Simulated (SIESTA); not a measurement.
## Energy of CsBr along an even scaling of the cell

System: CsBr (Pm-3m, 2 atoms in the cell).
Method: Kohn-Sham DFT of a periodic cell, PBE, PseudoDojo 0.4 standard, converted to PSML, no spin polarisation (SIESTA 5.4.2).

The 7 runs differ only in the geometry, by an even scaling of the cell at fixed fractional positions. The structure derives from a Materials Project entry.

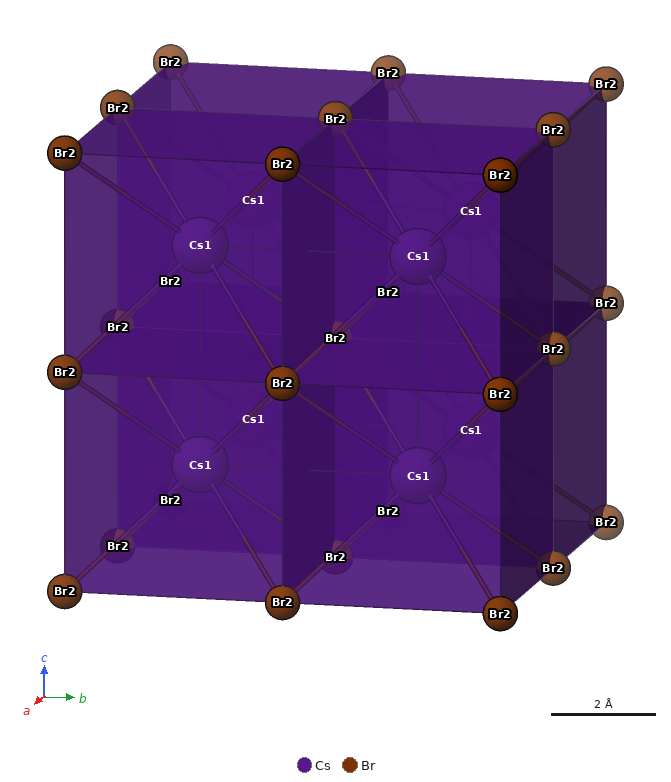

Figure 1. The structure of run 4 (polyhedral view of the cell of the calculation, seen slightly off an axis; polyhedra are completed across the faces of the cell; atoms are numbered from 1 in the order of the input).

## Input of run 4
```
SystemName                      CsBr
SystemLabel                     CsBr
NumberOfSpecies                 2
NumberOfAtoms                   2
%block ChemicalSpeciesLabel
  1  55 Cs
  2  35 Br
%endblock ChemicalSpeciesLabel

LatticeConstant                 1.0 Ang
%block LatticeVectors
     4.3256222200     0.0000000000     0.0000000000
     0.0000000000     4.3256222200     0.0000000000
     0.0000000000     0.0000000000     4.3256222200
%endblock LatticeVectors
AtomicCoordinatesFormat         Fractional
%block AtomicCoordinatesAndAtomicSpecies
     0.0000000000     0.0000000000     0.0000000000  1  Cs
     0.5000000000     0.5000000000     0.5000000000  2  Br
%endblock AtomicCoordinatesAndAtomicSpecies

%block kgrid.MonkhorstPack
    6   0   0  0.0
    0   6   0  0.0
    0   0   6  0.0
%endblock kgrid.MonkhorstPack
XC.Functional                   GGA
XC.Authors                      PBE
PAO.BasisSize                   DZP
PAO.EnergyShift                 0.002 Ry
Mesh.Cutoff                     500 Ry
OccupationFunction              FD
ElectronicTemperature           0.05 eV
MaxSCFIterations                120
SCF.MustConverge                false
SCF.Mixer.Method                Pulay
SCF.Mixer.Weight                0.25
SCF.Mixer.History               8
SCF.DM.Tolerance                5.0e-05
SCF.H.Tolerance                 1.0e-03 eV
WriteForces                     true
Charge.Mulliken                 end
Charge.Hirshfeld                end
Charge.Voronoi                  end
SaveRho                         true
SaveElectrostaticPotential      true
%block PAO.Basis
  Cs 5
  n=5 0 1
    4.859
  n=6 0 2
    9.500 0.000
  n=5 1 1
    5.960
  n=6 1 1
    9.500
  n=5 2 1
    7.000
%endblock PAO.Basis
```

Command:
```bash
siesta < CsBr.fdf > CsBr.out 2>&1
```

Lattice vectors (Å) and fractional positions of run 4:
```
   4.325622    0.000000    0.000000
   0.000000    4.325622    0.000000
   0.000000    0.000000    4.325622
Cs  0.000000  0.000000  0.000000
Br  0.500000  0.500000  0.500000
```

Run 5 has the same physical settings and fractional positions; its lattice vectors (Å) are:
```
   4.354270    0.000000    0.000000
   0.000000    4.354270    0.000000
   0.000000    0.000000    4.354270
```

## Results, with one run withheld

| run | volume per atom (Å³) | free energy per atom, from the lowest run given (meV) | pressure (GPa) | gap on the mesh (eV) |
| --- | --- | --- | --- | --- |
| 1 | 38.040 | 15.37 | 1.54 | 4.73 |
| 2 | 38.850 | 8.70 | 1.12 | 4.64 |
| 3 | 39.659 | 4.01 | 0.74 | 4.56 |
| 4 | 40.468 | 1.16 | 0.41 | 4.48 |
| 5 | 41.278 | ? | ? | ? |
| 6 | 42.087 | 0.00 | −0.15 | 4.33 |
| 7 | 42.896 | 1.39 | −0.38 | 4.26 |

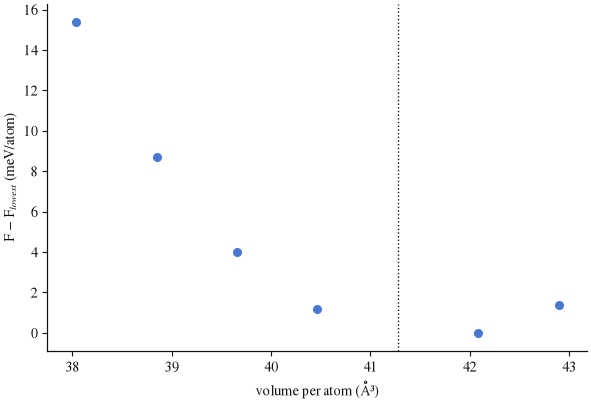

Figure 2. Free energy per atom of the runs given; the dotted line marks run 5.

Estimate the energy of run 5 from the others.

A cubic polynomial in V^(−2/3) (the Birch–Murnaghan form), fitted to the 6 runs given, misses them by at most 0.02 meV per atom. With x = V^(−2/3) − 0.08511 Å⁻², it reads F = 1.6881 + 2134.6 x + 5.9745e+05 x² + 3.5675e+06 x³ (meV per atom). At run 5 it gives −0.13 meV per atom, and the run itself gives −0.13. The slope of the fit gives a pressure −dF/dV of 0.11 GPa there, and the run prints 0.12 GPa. The fit has its minimum at 41.599 Å³ per atom, where V d²F/dV² gives 13.7 GPa: the bulk modulus at this level, since symmetry fixes the shape and the positions. The gap on the mesh goes, without turning, from 4.73 eV in run 1 to 4.26 eV in run 7; run 5 has 4.40 eV. These are gaps of this functional on this mesh, which can miss the band edges; they aren't the measured gap.

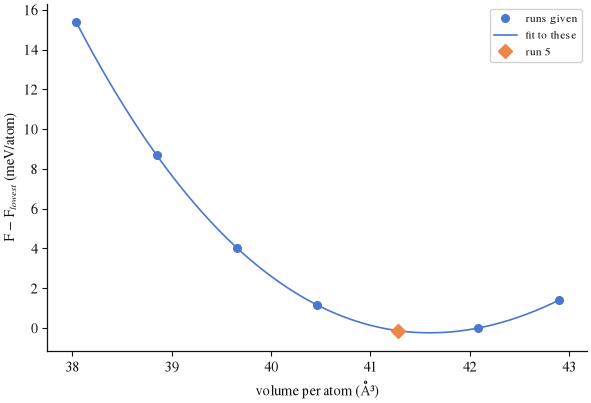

Figure 3. The fit and the withheld run.

## Some lines of the output (run 5)
```
[...]
outcell: Cell volume (Ang**3)        :     82.5555
stepf: Fermi-Dirac step function
siesta: Etot    =     -1067.235902
siesta: FreeEng =     -1067.235902
        iscf     Eharris(eV)        E_KS(eV)     FreeEng(eV)     dDmax    Ef(eV) dHmax(eV)
siesta: E_KS(eV) =            -1067.5454
siesta: E_KS - E_eggbox =     -1067.5454
siesta: Etot    =     -1067.545351
siesta: FreeEng =     -1067.545351
siesta:         Fermi =      -5.052956
siesta: Cell volume =         82.555485 Ang**3
    Orbital volume contribution        =           2.801446 eV
```

Notes: Points of doubt noted for this run: mulliken charges of long orbitals. With a small basis of atomic orbitals these values can differ much from converged plane-wave results.

Run times: 7 timed runs behind this (PBE single point; inputs of 2 atoms) needed 15 to 18 s of wall time each (median 17 s), on one thread of Arm Neoverse V2. The hosts were shared with other jobs.
